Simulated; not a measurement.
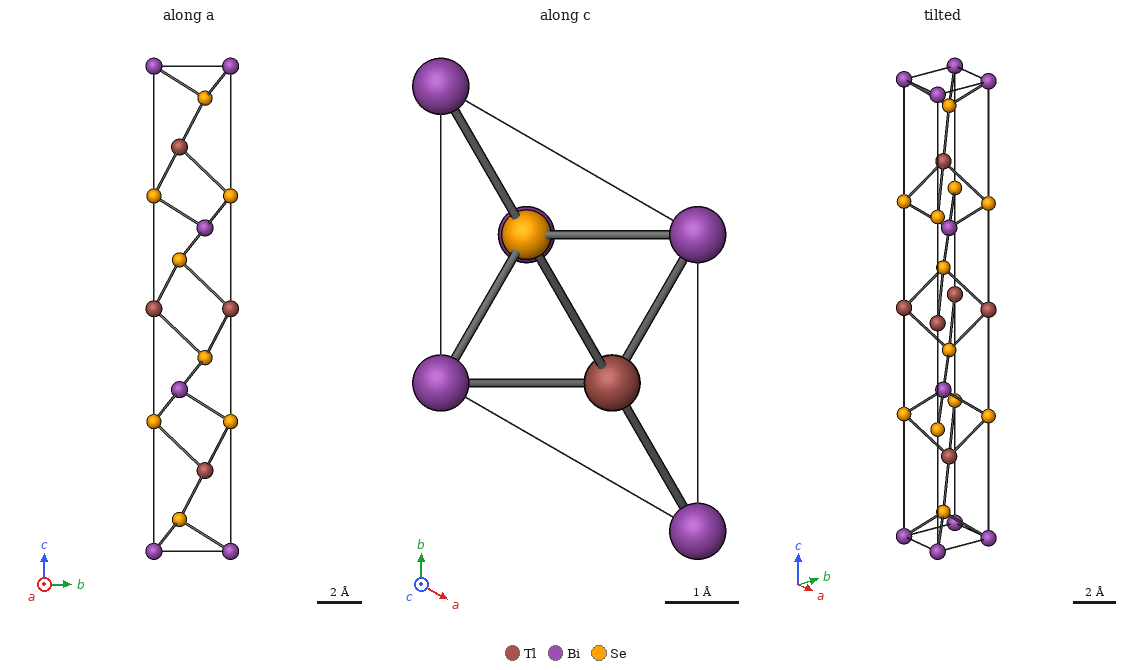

Drawn in the ball-and-stick manner and seen along the a axis, along the c axis and slightly off an axis. The frame is the conventional unit cell; atoms at its boundary are shown with their periodic copies.

Lattice: a = 4.10 Å, b = 4.10 Å, c = 22.46 Å, α = 90.00°, β = 90.00°, γ = 120.00°.

Bond cut-offs: Bi–Se up to 3.48 Å, Se–Tl up to 3.44 Å (cut-off distances).

Question: What is the formula unit?

Answer: TlBiSe$_{2}$. The cell holds 3 Tl, 3 Bi, 6 Se, counting shared atoms by their share.

Question: Determine the space group.

Answer: R-3m (No. 166), with Tl on 3b, Bi on 3a and Se on 6c.

Question: What structure family is shown?

Answer: Α-NaFeO₂ type.

The cell started as a structure listed in the Materials Project. The cell was then strained or its atoms displaced on purpose. It was the input of a calculation with the program.

At this level of theory the cell isn't at rest (compressed, at 9 GPa and force components up to 1.7 eV/Å), so its distances can differ from those at equilibrium, the more so the softer the solid.

Timing: the r2SCAN single point behind this (4 atoms in its input) took 3.5 min (wall time) on one thread (processor not recorded). Command: `dft run input.yaml --threads 1 --pin off --max-ram 1331MiB --backend cpu --events-out ev --progress --plain --runs-dir out`. The program was a development build.
